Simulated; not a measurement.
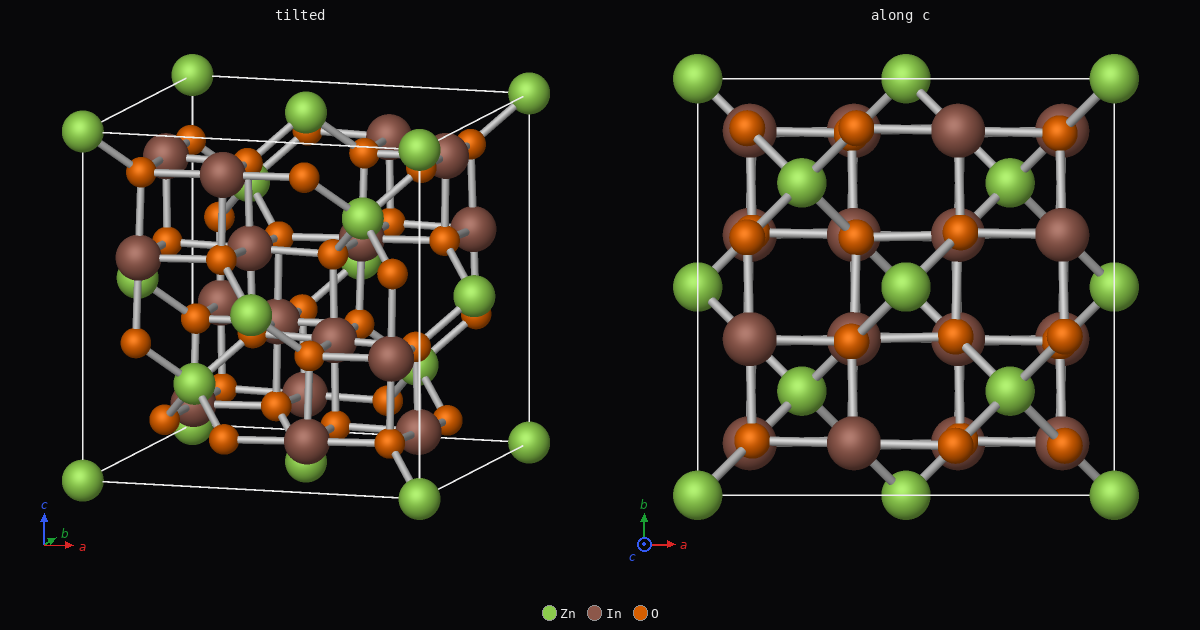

Ball-and-stick drawing of the structure, looking slightly off an axis and along the c axis. The wireframe shows the conventional unit cell. Cell: a = 9.055 Å, b = 9.055 Å, c = 9.055 Å, α = 90.00°, β = 90.00°, γ = 90.00°.

In words:

It has the composition ZnIn₂O₄. It belongs to space group Fd-3m (No. 227) and has a face-centred cubic lattice. Type of structure: spinel. Content of the cell: 8 Zn, 16 In, 32 O (Z = 8). Zn is coordinated by four O in a tetrahedral arrangement at about 2.1 Å. Each In atom has six O in an octahedral arrangement at about 2.2 Å around it. The neighbours of O are three In and one Zn (about 2.2 Å to In, 2.1 Å to Zn). The bonds build a three-dimensional framework.

Starting structure: a structure listed in the Materials Project. Earlier steps of the study may have refined or changed the cell and positions. A calculation with the program used it as input.

Time and hardware: the run behind this (14 atoms in its input) needed 6.3 s of wall time on one thread of Intel Xeon 6975P-C (Granite Rapids), with a peak memory of 0.54 GiB. The host was shared, and the program was a development build.
